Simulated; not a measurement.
# Calculations on WC

## 1. Vibrations

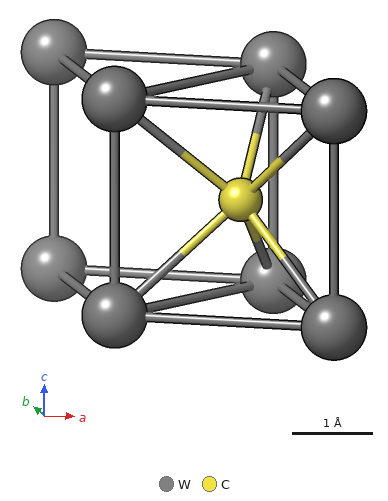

Phonons of a crystal of WC relaxed at 18 GPa, at the zone centre. The picture is a ball-and-stick view of the cell of the calculation, seen slightly off an axis.

Method: DFT LDA, scalar-relativistic, plane waves, PAW. Settings: plane-wave cutoff 420 eV; k-point mesh 18 × 18 × 14; occupations fermi dirac; smearing width 0.15 eV; target pressure 18 GPa; no spin polarisation.

The frequencies depend somewhat on the k-mesh and the smearing.

**List the optical modes.**

The calculation's cell holds 2 atoms, so there are 3 optical modes, in 2 levels. The optical modes span A₂″ + E′. No level is unstable.

```csv
level,symmetry,frequency (cm⁻¹),activity
1,A₂″,653,infrared-active
2,E′,671,infrared- and Raman-active
```

In this calculation the crystal has no gap, so free carriers would screen its infrared response.

The modes drawn as arrows (one member of each degenerate set):

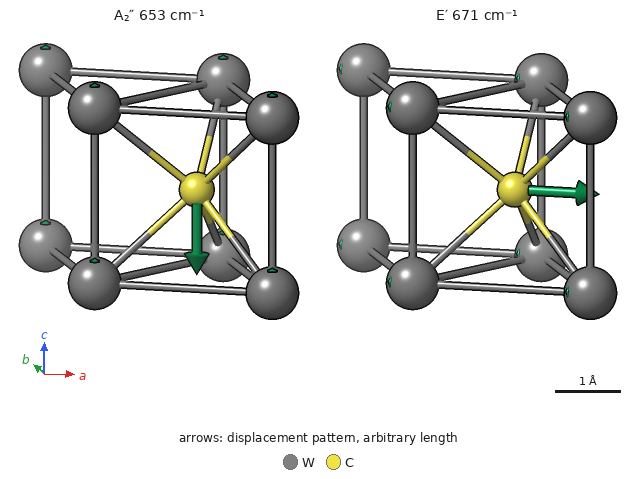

## 2. One mode

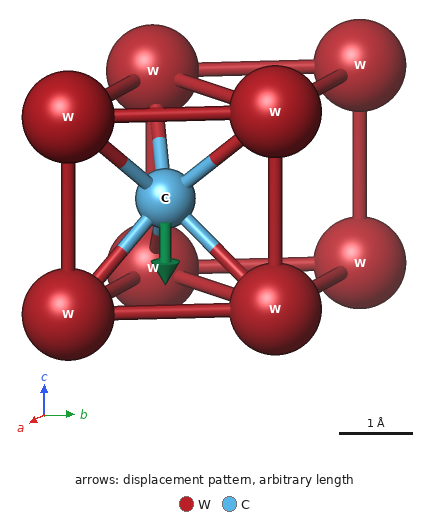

One vibrational mode of a crystal of WC relaxed at 7 GPa at the zone centre. The green arrows are the displacements of the atoms (eigenvector over the root of the mass), of arbitrary overall length and sign. A ball-and-stick model of the cell of the calculation, seen slightly off an axis.

Theory: DFT LDA, scalar-relativistic, plane waves, PAW.

Input file:
```yaml
crystal:
  lattice:
    - [2.8678114796, 0.0, 0.0]
    - [-1.4339057398, 2.4835975946, 0.0]
    - [0.0, 0.0, 2.7989154629]
  atoms:
    - { symbol: W, position: [0.0, 0.0, 0.0] }
    - { symbol: C, position: [0.6666666667, 0.3333333333, 0.5] }
basis:
  ecutwfc: 420
kpoints:
  mp_grid: { grid: [18, 18, 14] }
hamiltonian:
  xc: lda
scf:
  occupations: { method: fermi_dirac, width: 0.15 }
output:
  eigenvalues: true
phonons:
  method: dfpt
  eigenvectors: true
```

Run as
```bash
dft run input.yaml --threads 1 --pin off --max-ram 3072MiB --backend cpu --events-out ev --progress --plain --runs-dir out
```

The frequencies depend somewhat on the k-mesh and the smearing.

Describe the mode and give its frequency.

This is the A₂″ mode at 621 cm⁻¹, the lowest optical level, infrared-active by symmetry. The C sublattice moves against the W sublattice, along c; the kinetic energy is shared as C 94 %, W 6 %. In this calculation the crystal has no gap, so free carriers would screen its infrared response.

## 3. Softest mode

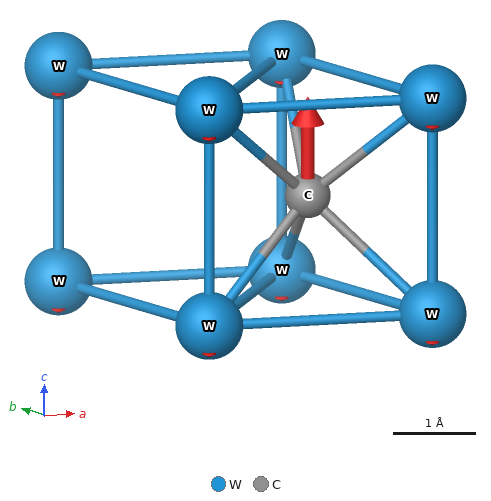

The lowest optical mode of a crystal of WC relaxed at 35 GPa, space group P-6m2 (No. 187), at the zone centre. The red arrows give the relative displacements of the atoms. A ball-and-stick model of the cell of the calculation, seen from a free direction.

The calculation used an electronic-structure code, DFT LDA, scalar-relativistic, plane waves, PAW. Settings: plane-wave cutoff 420 eV; k-point mesh 18 × 18 × 14; occupations fermi dirac; smearing width 0.15 eV; target pressure 35 GPa; no spin polarisation.

The frequencies depend somewhat on the k-mesh and the smearing.

Is this crystal at a minimum with respect to the drawn distortion?

Yes: this softest mode has a real frequency, and so have all others here. That speaks for this wave vector alone: the rest of the zone isn't judged here. This is the A₂″ mode at 696 cm⁻¹, the lowest optical level, infrared-active by symmetry. The C sublattice moves against the W sublattice, along c; the kinetic energy is shared as C 94 %, W 6 %. In this calculation the crystal has no gap, so free carriers would screen its infrared response.

Time and hardware: 3 timed runs behind this (LDA phonon) needed 30 to 31 s of wall time each, on one thread of AMD EPYC 9R45 (Zen 5). The hosts were shared, so the times are rough. The program was a development build.
